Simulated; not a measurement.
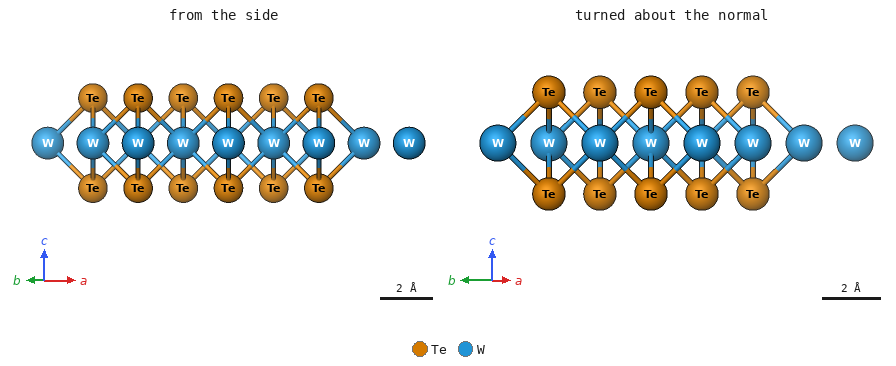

A ball-and-stick picture of a periodic sheet, seen from the side and turned about the normal. The surface normal points up in side views; the vacuum is left out. 3×2 cells are drawn in the plane, with atoms at the edges repeated.

The cell holds 2 Te, 1 W.

> Give the termination of both faces.

The top face ends in Te, the bottom face in Te. The two faces are alike.

> What is the thickness of the slab?

About 3.5 Å from the lowest to the highest atom.

> State the number of planes and their content from above.

Three planes: Te / W / Te.

> Give the coordination of the atoms.

The Te atoms are each bonded to three W in a trigonal pyramidal arrangement at about 2.7 Å. The coordination shell of W holds six Te in a trigonal prismatic arrangement at about 2.7 Å. Not all metal-metal contacts are counted. The bonds build Te2W layers parallel to the surface.

The starting point was a structure listed in the Materials Project. The cell was then strained or its atoms displaced on purpose. It went into a calculation with the program.

At this level of theory the run's own cell isn't at rest (force components up to 0.7 eV/Å), so its distances can differ from those at equilibrium, the more so the softer the solid.

Run time: the r2SCAN single point behind this (3 atoms in its input) took 64 s of wall time on one thread (processor not recorded). Command: `dft run input.yaml --threads 1 --pin off --max-ram 1331MiB --backend cpu --events-out ev --progress --plain --runs-dir out`. The program was a development build.
